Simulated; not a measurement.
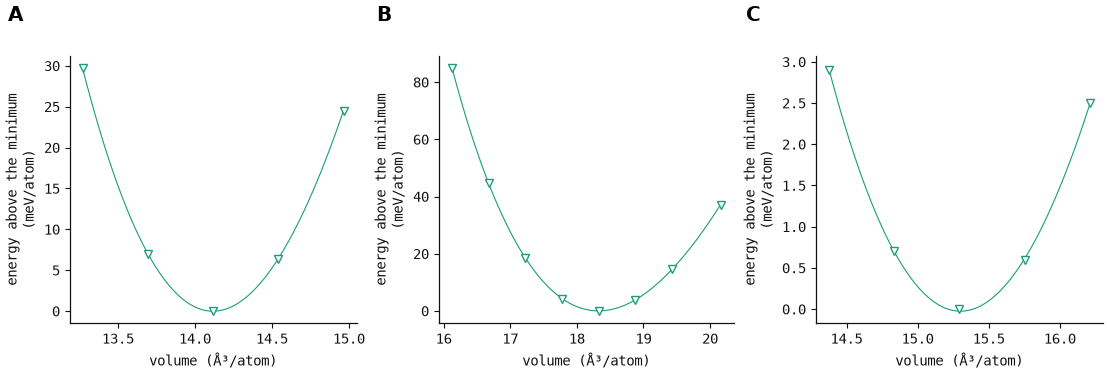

Each panel shows the energy above the minimum against volume for one of these solids: HfB, Fm-3m (No. 225); SiO₂, P4_12_12 (No. 92); Sn₃O₄, Pmmm (No. 47).

Computed with an electronic-structure code: third-order Birch-Murnaghan fit to density functional energies at scaled volumes of the given relaxed cell, shape and atoms relaxed at each volume (as far as symmetry leaves them free); energies count from the fitted minimum; plane waves with PAW datasets, Γ-centred k mesh. Level: PBE, no spin polarisation.

Q: Match the panels to the solids.

A: A is HfB (energy above the minimum from 0.0 meV/atom to 29.7 meV/atom, V0 14.12 Å³/atom, B0 170 GPa); B is Sn₃O₄ (energy above the minimum from −0.1 meV/atom to 84.8 meV/atom, V0 18.33 Å³/atom, B0 79.1 GPa); C is SiO₂ (energy above the minimum from 0.0 meV/atom to 2.9 meV/atom, V0 15.3 Å³/atom, B0 15.8 GPa).

For Sn₃O₄, limits of the calculation: the gap is small or closes, and spin-orbit coupling could change it; structure snapped to symmetry.

Timing: 18 of the runs behind this (inputs of 2 to 14 atoms) took 3.2 s to 6.3 min of wall time each (median 75 s), on 1 to 4 threads of various AMD EPYC, Arm Neoverse and Intel Xeon processors. The hosts were shared, and the program was a development build.
